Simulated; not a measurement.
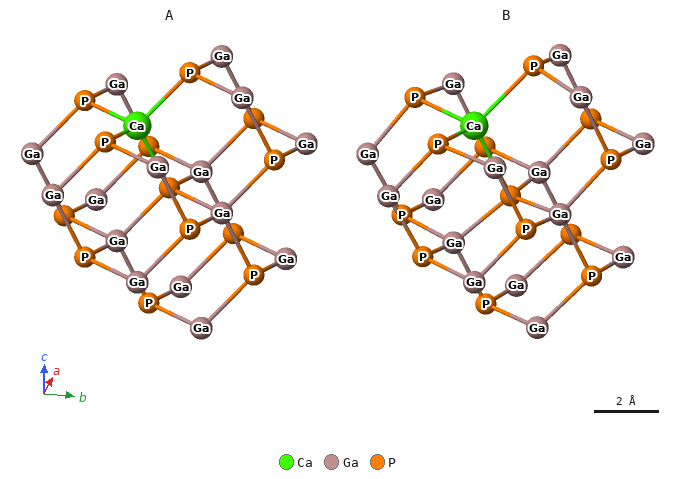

Two geometries of a defect cell of composition CaGa15P16, drawn at one scale. One is the start of a relaxation, the other its converged end. Style: ball-and-stick. Shown: the atoms within 5.0 Å of the atom that moves most (axes of the conventional cell (2 times the calculation's cell) (origin shifted)), from a free direction. Lengths and directions refer to the drawn axes.

Theory: DFT PBEsol, scalar-relativistic, plane waves, PAW. Settings: plane-wave cutoff 420 eV; k-point mesh 2 × 2 × 2; occupations gaussian; smearing width 0.02 eV; mesh shifted by (0.5, 0.5, 0.5); collinear spin; atoms relaxed in a fixed cell; force threshold 0.03 eV/Å; at most 40 steps.

Question: Which one is relaxed?

Answer: Structure B is the relaxed one. The largest moves, 0.30 Å, are those of P atoms. By element the largest moves are P 0.30 Å, Ga 0.06 Å. Ca stays in place. The lattice vectors keep their values. Some distances before and after: Ca–P 2.355 → 2.659 Å, Ga–P 2.355 → 2.313 Å, Ga–P 2.355 → 2.337 Å. Among the angles between lasting bonds that change: P–Ga–P 109.5° → 102.9°, Ca–P–Ga 109.5° → 103.3°, Ga–P–Ga 109.5° → 114.9°. The energy falls by 1.955 eV per cell of the calculation in 2 accepted moves (3 points after the start). The largest force component goes from 2.1 to 0.02 eV/Å. 1 step only repeated the SCF at the same geometry. The run took 52 s on 8 threads of Arm Neoverse V2, on a shared host, peak memory 2.4 GiB.
